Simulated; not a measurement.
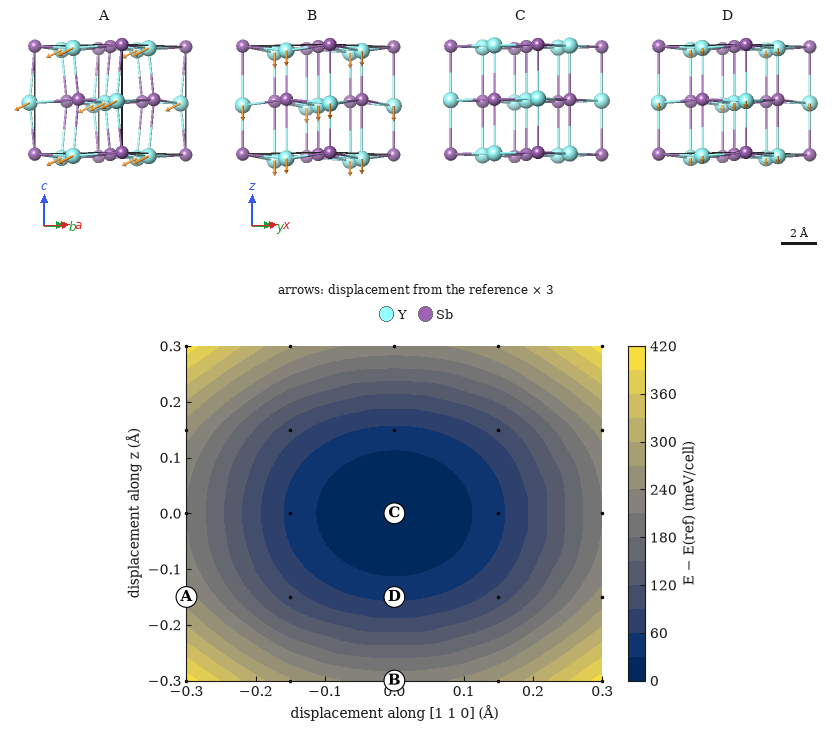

A scan of solid YSb (Fm-3m): the Y atom (one in each cell of 2 atoms) is moved over the plane of the Cartesian directions [1 1 0] and z, all else fixed. The map is interpolated between the computed points (dots). The lettered frames are marked on it. A ball-and-stick model of the conventional cell (4 times the calculation's cell), seen nearly along the normal of the scanned plane. Orange arrows: displacements from the reference. Lengths and directions refer to the drawn axes.

Computed with an electronic-structure code, DFT PBEsol, scalar-relativistic, plane waves, PAW. Set-up: plane-wave cutoff 420 eV; k-point mesh 14 × 14 × 14; occupations gaussian; smearing width 0.15 eV; no spin polarisation. Energies (free energies at the smearing named) are counted from the cell as listed in its source, which wasn't relaxed.

Where is the lowest point of the map, and what else does it tell?

Answer. In pairs of (displacement along [1 1 0] (Å); displacement along z (Å)): the lowest computed point lies at (0.00, 0.00) (0 meV/cell), the highest at (−0.30, −0.30), (0.30, 0.30), (0.30, −0.30), (−0.30, 0.30) (404 meV/cell).  Over the ranges scanned the energy rises by about as much along both axes. The frames lie at A (−0.30, −0.15): 253 meV/cell, B (0.00, −0.30): 229 meV/cell, C (0.00, 0.00): 0 meV/cell, D (0.00, −0.15): 53 meV/cell.

Run times: 9 of the runs behind this (PBEsol single point; inputs of 2 atoms) took 5.6 to 81 s of wall time each (median 37 s), on one thread of Arm Neoverse V1. Launch command: `dft run input.yaml --threads 1 --pin off --max-ram 2560MiB --backend cpu --events-out ev --progress --plain --runs-dir out`. The hosts were shared, and the program was a development build.
